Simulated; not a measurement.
Input file:

```
crystal:
  lattice:
    - [2.937789, 0.0, 0.0]
    - [0.0, 2.937789, 0.0]
    - [0.0, 0.0, 2.937789]
  atoms:
    - { symbol: Si, position: [0.5, 0.5, 0.5] }
    - { symbol: Os, position: [0.0, 0.0, 0.0] }
basis:
  ecutwfc: 420
kpoints:
  mp_grid: { grid: [14, 14, 14] }
hamiltonian:
  xc: pbesol
scf:
  occupations: { method: gaussian, width: 0.1 }
output:
  forces: true
  stress: true
  eigenvalues: true
  write_density: true
  write_potential: true
  elf: true
  volumetric_format: npy
relax:
  adjacent_minimum: "off"
  f_tol: 0.005
  max_steps: 80
  cell: { stress_tol: 0.05 }
```

Run with:

```sh
dft run input.yaml --threads 4 --pin off --max-ram 9216MiB --backend cpu --events-out ev --progress --plain --runs-dir out
```

Below, planes, directions and counts refer to the conventional cell (a = 2.93 Å, b = 2.93 Å, c = 2.93 Å, α = 90.00°, β = 90.00°, γ = 90.00°).

The fields are those of the relaxed geometry.

Space group Pm-3m; a structure from a database of computed crystals, not necessarily the ambient phase; computed without spin polarisation.

Level of theory: DFT PBEsol, scalar-relativistic, plane waves, PAW.

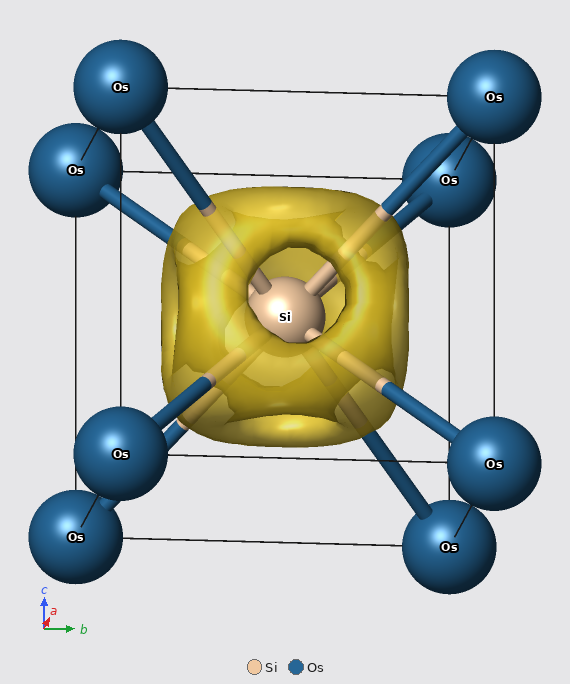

SiOs. Isosurface of the ELF at 0.55 (yellow), seen at an oblique angle. Only the valence region is drawn (cores and ρ < 0.01 e/Å³ removed). Sticks mark near contacts.

In a PAW calculation such maps are meaningful between the atoms, not at the nuclei.

**What do the ELF domains correspond to?**

The ELF exceeds this value in one region wrapped around Si (its valence shell), counted in one cell of 2 atoms. Regions shared between cells count once. Along the contacts the grid gives the following. Si–Os (2.54 Å): the ELF peaks at about 0.65 in the valence shell of Si, 0.9 Å from its nucleus, and is about 0.50 at the midpoint.

**Metal or insulator at this level of theory?**

It has no gap at the Fermi level in this calculation.

Time and hardware: the PBEsol cell relaxation behind this (2 atoms in its input) took 2.7 s of wall time on 4 threads of Arm Neoverse V2, with a peak memory of 0.35 GiB. The host was shared, so the time is rough. The program was a development build.
